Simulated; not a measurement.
Input

```
crystal:
  lattice:
    - [4.6706711409, 2.6966132405, -4.9836450386]
    - [0.0, -5.393226481, -4.9836450386]
    - [-4.6706711409, 2.6966132405, -4.9836450386]
  atoms:
    - { symbol: Hg, position: [0.0558815908, 0.3892149242, 0.0558815908], spin: 0.2 }
    - { symbol: Al, position: [0.0558815908, 0.0558815908, 0.3892149242] }
    - { symbol: Al, position: [0.3892149242, 0.3892149242, 0.7225482575] }
    - { symbol: Al, position: [0.7225482575, 0.3892149242, 0.3892149242] }
    - { symbol: Al, position: [0.3892149242, 0.0558815908, 0.0558815908] }
    - { symbol: Al, position: [0.0558815908, 0.7225482575, 0.7225482575] }
    - { symbol: Al, position: [0.3892149242, 0.7225482575, 0.3892149242] }
    - { symbol: Al, position: [0.7225482575, 0.0558815908, 0.7225482575] }
    - { symbol: Al, position: [0.7225482575, 0.7225482575, 0.0558815908] }
    - { symbol: Al, position: [0.7781038131, 0.1114371464, 0.1114371464] }
    - { symbol: Al, position: [0.7781038131, 0.7781038131, 0.4447704797] }
    - { symbol: Al, position: [0.1114371464, 0.1114371464, 0.7781038131] }
    - { symbol: Al, position: [0.4447704797, 0.1114371464, 0.4447704797] }
    - { symbol: Al, position: [0.1114371464, 0.7781038131, 0.1114371464] }
    - { symbol: Al, position: [0.7781038131, 0.4447704797, 0.7781038131] }
    - { symbol: Al, position: [0.1114371464, 0.4447704797, 0.4447704797] }
    - { symbol: Al, position: [0.4447704797, 0.7781038131, 0.7781038131] }
    - { symbol: Al, position: [0.4447704797, 0.4447704797, 0.1114371464] }
    - { symbol: "N", position: [0.9285628536, 0.2618961869, 0.9285628536], spin: 0.2 }
    - { symbol: "N", position: [0.9285628536, 0.9285628536, 0.2618961869] }
    - { symbol: "N", position: [0.2618961869, 0.2618961869, 0.5952295203] }
    - { symbol: "N", position: [0.5952295203, 0.2618961869, 0.2618961869] }
    - { symbol: "N", position: [0.2618961869, 0.9285628536, 0.9285628536] }
    - { symbol: "N", position: [0.9285628536, 0.5952295203, 0.5952295203] }
    - { symbol: "N", position: [0.2618961869, 0.5952295203, 0.2618961869] }
    - { symbol: "N", position: [0.5952295203, 0.9285628536, 0.5952295203] }
    - { symbol: "N", position: [0.5952295203, 0.5952295203, 0.9285628536] }
    - { symbol: "N", position: [0.9841184092, 0.3174517425, 0.3174517425], spin: 0.2 }
    - { symbol: "N", position: [0.9841184092, 0.9841184092, 0.6507850758] }
    - { symbol: "N", position: [0.3174517425, 0.3174517425, 0.9841184092], spin: 0.2 }
    - { symbol: "N", position: [0.6507850758, 0.3174517425, 0.6507850758] }
    - { symbol: "N", position: [0.3174517425, 0.9841184092, 0.3174517425] }
    - { symbol: "N", position: [0.9841184092, 0.6507850758, 0.9841184092], spin: 0.2 }
    - { symbol: "N", position: [0.3174517425, 0.6507850758, 0.6507850758] }
    - { symbol: "N", position: [0.6507850758, 0.9841184092, 0.9841184092] }
    - { symbol: "N", position: [0.6507850758, 0.6507850758, 0.3174517425] }
  host:
    lattice:
      - [3.1137807606, 0.0, 0.0]
      - [-1.5568903803, 2.6966132405, 0.0]
      - [0.0, 0.0, 4.9836450386]
    atoms:
      - { symbol: Al, position: [0.6666666667, 0.3333333333, 0.4990218942] }
      - { symbol: Al, position: [0.3333333333, 0.6666666667, 0.9990218942] }
      - { symbol: "N", position: [0.6666666667, 0.3333333333, 0.8809781058] }
      - { symbol: "N", position: [0.3333333333, 0.6666666667, 0.3809781058] }
basis:
  ecutwfc: 420
  xc_grid: 2
kpoints:
  mp_grid: { grid: [2, 2, 2], shift: [0.5, 0.5, 0.5] }
hamiltonian:
  xc: pbesol
scf:
  occupations: { method: gaussian, width: 0.02 }
  lower_state_search: "off"
output:
  forces: true
  stress: false
  eigenvalues: true
  populations: true
  charged_corrections:
    defect_position: [0.05588159, 0.38921492, 0.05588159]
    epsilon: [[8.2039, 0.0, 0.0], [0.0, 8.2039, 0.0], [0.0, 0.0, 9.7608]]
  write_density: true
  write_potential: true
  elf: true
  volumetric_format: npy
magnetization:
  spin_polarized: true
relax:
  adjacent_minimum: "off"
  f_tol: 0.03
  max_steps: 40
```

Command:

```sh
dft run input.yaml --threads 8 --pin off --max-ram 16384MiB --backend cpu --events-out ev --progress --plain --runs-dir out
```

The fields are those of the run's last geometry, not of the input's.

Spin-polarised.

Method: DFT PBEsol, scalar-relativistic, plane waves, PAW.

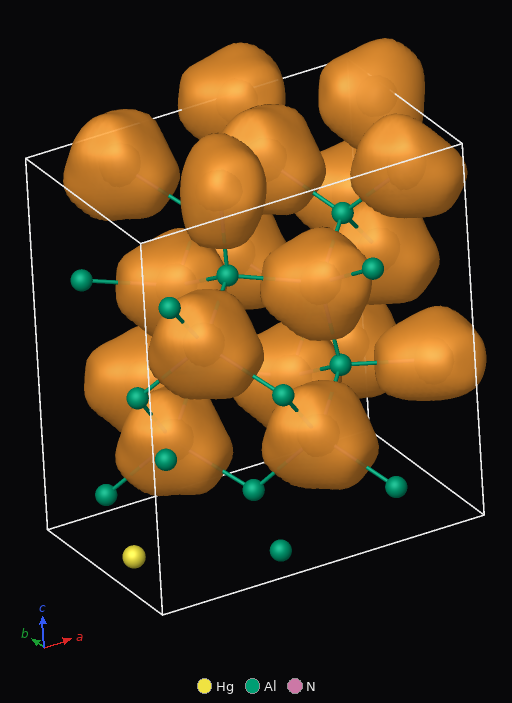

Al17HgN18 (cell with a defect). Isosurface of the ELF at 0.65 (orange), seen slightly off an axis. Core shells and regions of very low density are left out. Sticks mark near contacts.

Core electrons are frozen (PAW), and the valence fields are smoothed inside the atomic spheres.

> Where are the electrons localised?

The surface consists of 18 regions on N in which the atom's valence shell and bonds are merged, counted in one cell of 36 atoms. Any copies at cell faces, edges or corners count once. Profiles from the grid: Al–N (1.84 Å): the ELF peaks at about 0.90 between the atoms. Hg–N (2.17 Å): the ELF peaks at about 0.75 in the valence shell of N, 0.6 Å from its nucleus, and drops to about 0.20 between the two atoms.

> Does the calculation make it a metal, or give it a gap?

It has no gap at the Fermi level in this calculation.

The PBEsol relaxation behind this (36 atoms in its input) took 77 s of wall time on 8 threads of Arm Neoverse N1, with a peak memory of 1.2 GiB. The machine was shared, and the program was a development build.
